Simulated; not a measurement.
# YSi$_{3}$Ni: what the fields show

```
Y Si Ni
1.0
     3.90367    0.00000    0.00000
     0.00000   20.86438    0.00000
     0.00000    0.00000    3.91450
Y Si Ni
4 12 4
Direct
  0.00000 0.33097 0.50000
  0.50000 0.83097 0.50000
  0.00000 0.66903 0.50000
  0.50000 0.16903 0.50000
  0.00000 0.44367 0.00000
  0.50000 0.94367 0.00000
  0.00000 0.55633 0.00000
  0.50000 0.05633 0.00000
  0.00000 0.21771 0.00000
  0.50000 0.71771 0.00000
  0.00000 0.78229 0.00000
  0.50000 0.28229 0.00000
  0.00000 0.94371 0.50000
  0.50000 0.44371 0.50000
  0.00000 0.05629 0.50000
  0.50000 0.55629 0.50000
  0.00000 0.11030 0.00000
  0.50000 0.61030 0.00000
  0.00000 0.88970 0.00000
  0.50000 0.38970 0.00000
```

Space group Cmmm; a cell that goes back to a database of computed crystals (as listed there, or changed since), not necessarily the ambient phase; computed without spin polarisation.

The calculation used an electronic-structure code, DFT PBEsol, scalar-relativistic, plane waves, PAW.

Core electrons are frozen (PAW), and the valence fields are smoothed inside the atomic spheres.

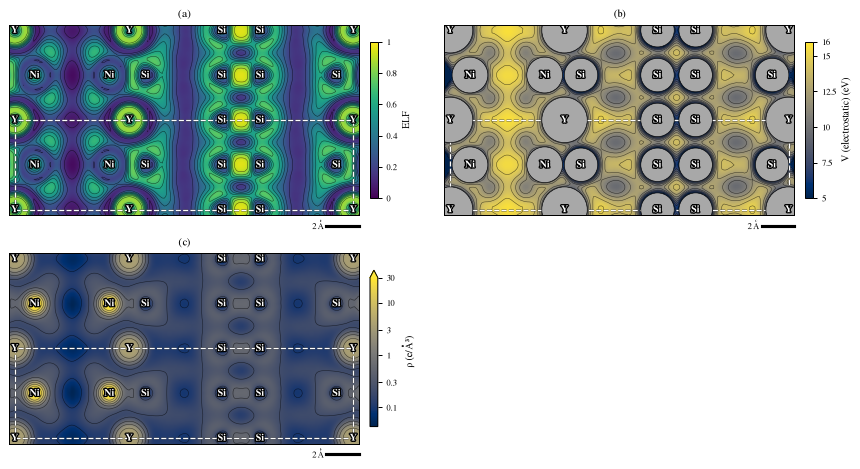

Figure 1. (a) electron localisation function; (b) electrostatic potential (local pseudopotential plus Hartree) felt by an electron; (c) valence charge density (pseudo) on the (101) plane of the conventional cell. Grey discs cover the atomic cores in the potential map.

What does the map show?

Answer.
- The section cuts through Y, Si and Ni sites.
- Si–Ni (2.24 Å): the density is about 0.53 e/Å³ at the midpoint; the ELF peaks at about 0.75 in the valence shell of Si, 0.8 Å from its nucleus, and is about 0.45 at the midpoint.
- Si–Si (2.35 Å): ρ at the midpoint is about 0.58 e/Å³; the ELF peaks at about 0.95 between the atoms.
- Y–Si (2.94 Å): the density is about 0.2 e/Å³ at the midpoint; the ELF peaks at about 0.70 in the valence shell of Si, 1.0 Å from its nucleus, and drops to about 0.15 between the two atoms.
- Y–Ni (3.02 Å): the density is about 0.18 e/Å³ at the midpoint; the ELF is about 0.20 at the midpoint: no shared electron pair shows on this line.
- Between the atoms the lowest density in this plane is 0.05 e/Å³.
- The features right at Y and Ni lie inside the PAW spheres, where the map follows smoothed inner orbitals and isn't to be read closely.
- Outside the cores the potential energy rises away from the atoms and is highest about 2.2 Å from the nearest atoms; its zero is arbitrary.

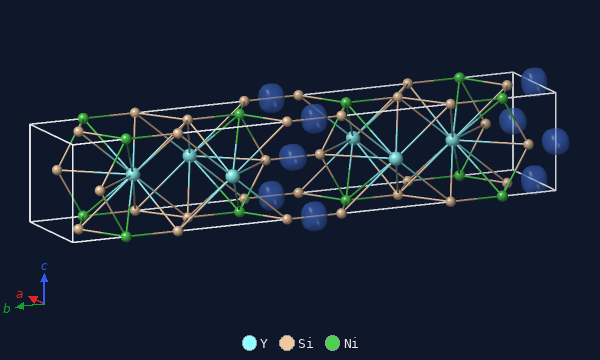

Figure 2. Isosurface of the ELF at 0.85 (blue), seen at an oblique angle. Core shells and regions of very low density are left out. Sticks mark near contacts.

Where are the electrons localised?

Answer. At this value the surface marks out four regions between bonded Si–Si atoms, counted in one cell of 20 atoms. Any copies at cell faces, edges or corners count once.

Does the calculation make it a metal, or give it a gap?

Answer. It is gapless in this calculation (a metal or semimetal).

A run of the PBEsol cell relaxation behind this (10 atoms in its input) needed 8.5 min on 4 threads of Intel Xeon at 2.5 GHz (Skylake/Cascade Lake), with a peak memory of 1.4 GiB. Launch command: `dft run input.yaml --threads 4 --pin off --max-ram 10240MiB --backend cpu --events-out ev --progress --plain --runs-dir out`. The host was shared, and the program was a development build.
